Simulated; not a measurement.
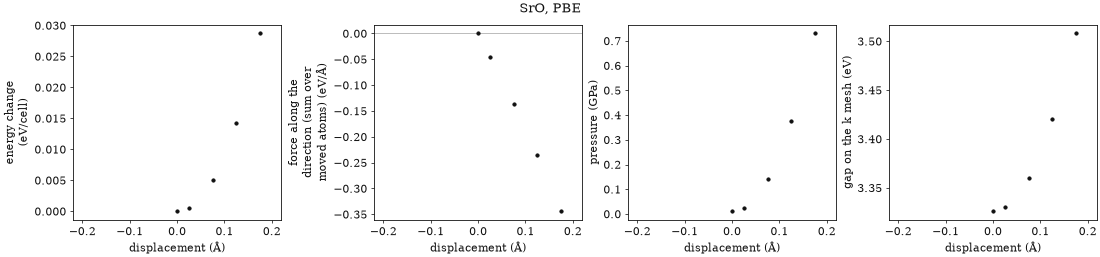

The picture above shows the energy change, force along the direction (sum over moved atoms), pressure and gap on the k mesh against displacement for SrO, space group Fm-3m (No. 225).

Starting cell:
```
CELL_PARAMETERS angstrom
0.00000 2.59739 2.59739
2.59739 0.00000 2.59739
2.59739 2.59739 0.00000
ATOMIC_POSITIONS crystal
Sr 0.00000 0.00000 0.00000
O 0.50000 0.50000 0.50000
```

Calculation: all atoms of one element of a crystal moved along a line, all else fixed, by plane-wave density functional theory with PAW datasets, free energies less that of the undisturbed cell, pressure positive in compression; scalar-relativistic. Level: PBE, no spin polarisation.

- wave cutoff: 420 eV
- k mesh: 8×8×8
- occupations: Gaussian
- smearing width: 0.05 eV
- k shift: (0, 0, 0) (mesh steps)
- start: relaxed
- moved element: O
- direction: (0, −0.7071, −0.7071) (Cartesian unit vector)

The points at displacement −0.15, −0.05, 0.1 and 0.2 follow from computed ones by symmetry.

The points at displacement −0.200 Å, −0.150 Å, −0.100 Å, −0.050 Å, 0.050 Å, 0.100 Å, 0.150 Å and 0.200 Å are left out of the plot. What values does the calculation give there?

```tsv
displacement (Å)	energy change (eV/cell)	force along the direction (sum over moved atoms) (eV/Å)	pressure (GPa)	gap on the k mesh (eV)
-0.200	0.0381	0.4039	0.956	3.561
-0.150	0.0208	0.2879	0.536	3.461
-0.100	0.0091	0.1846	0.242	3.387
-0.050	0.0022	0.0899	0.068	3.341
0.050	0.0022	-0.0899	0.068	3.341
0.100	0.0091	-0.1846	0.242	3.387
0.150	0.0208	-0.2879	0.536	3.461
0.200	0.0381	-0.4039	0.956	3.561
```

Time and hardware: 9 of the runs behind this (PBE single point; inputs of 2 atoms) took 0.98 to 3.8 s of wall time each (median 3.5 s), on one thread (processor not recorded). The program was a development build.
